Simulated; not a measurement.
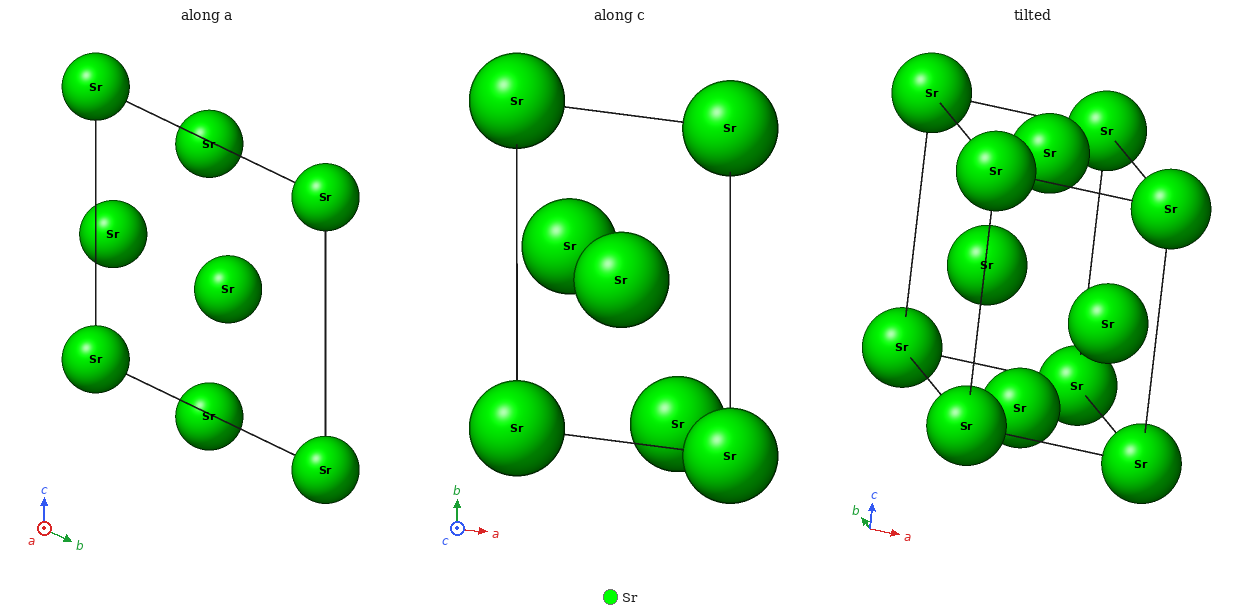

Crystal structure, spheres-only style, seen along the a axis, along the c axis and slightly off an axis. The lines enclose the unit cell; boundary atoms appear with their images.

Question: How many atoms belong to the cell?

Answer: 4 (strontium), counting shared atoms by their share.

Question: Name the symmetric structure of which this is a distorted version.

Answer: It is a distorted form of a primitive hexagonal structure, space group P6_3/mmc (No. 194) within 0.60 Å: hexagonal close-packed (Mg type).

The cell started as a structure as deposited in the Crystallography Open Database. The cell was then strained or its atoms displaced on purpose. It was set up as input for a calculation with the program.

The LDA single point behind this (4 atoms in its input) was stopped at its time limit after 2 min of wall time on one thread of Arm Neoverse V2, with a peak memory of 2 GiB. The host was shared with other jobs. The program was a development build.
